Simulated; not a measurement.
Here is a crystal structure:

```
Te Au
1.0
     4.16727    0.00000    0.00000
     2.08328    3.60916    0.00000
     0.00000    0.00000   31.93571
Te Au
2 1
Cartesian
  2.0795 1.2007 14.4839
  4.1678 2.4065 17.4518
  6.2489 3.6082 15.9679
```

Summarise the structure in words.

The stoichiometry is Te$_{2}$Au. Content of the cell: 2 Te, 1 Au (Z = 1). About every Te there are three Au in a trigonal pyramidal arrangement at 2.82 Å. Each Au atom is coordinated by six Te in a distorted octahedral arrangement at 2.82 Å. The bonds build Te2Au layers parallel to (001).

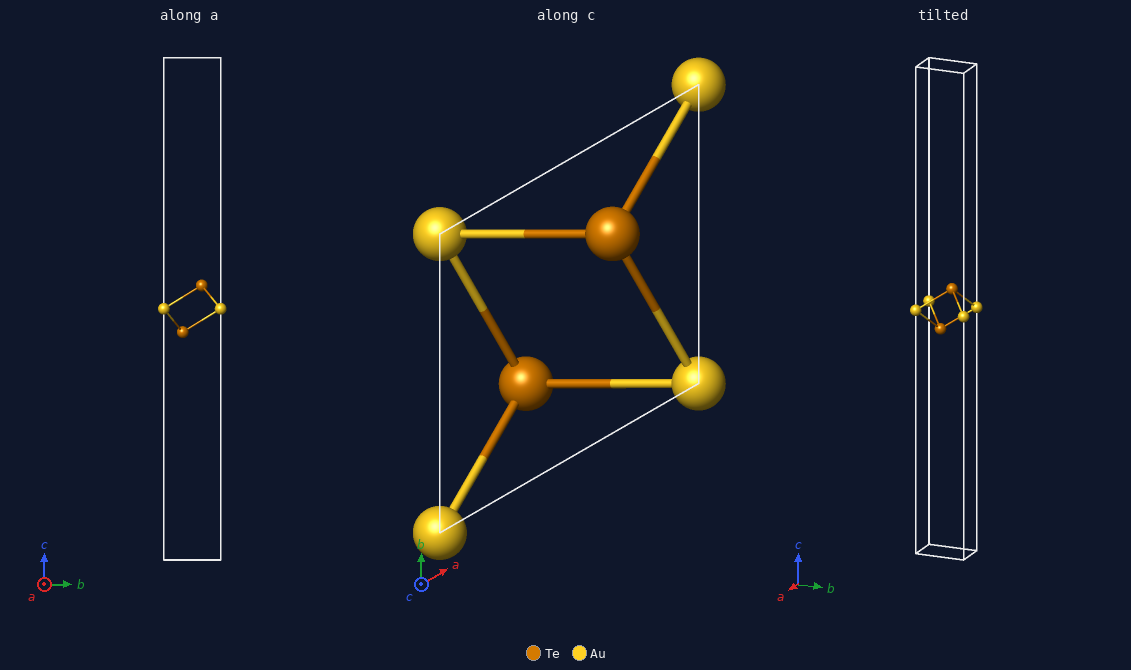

The figure gives a ball-and-stick picture of the atoms, viewed along the a axis, along the c axis and slightly off an axis. The parallelepiped is the simulation cell.

The cell started as a structure as deposited in the Crystallography Open Database, from which a slab or single sheet was cut. Earlier steps of the study may have refined or changed the cell and positions. It was run through an electronic-structure code as a DFT input.

Cost: the PBE+D3(BJ) single point behind this (3 atoms in its input) needed 2 s on 8 threads of AMD EPYC 9R14 (Zen 4). Launch command: `dft run input.yaml --threads 8 --pin off --max-ram 14336MiB --backend cpu --events-out ev --progress --plain --runs-dir out`. The host was shared, and the program was a development build.
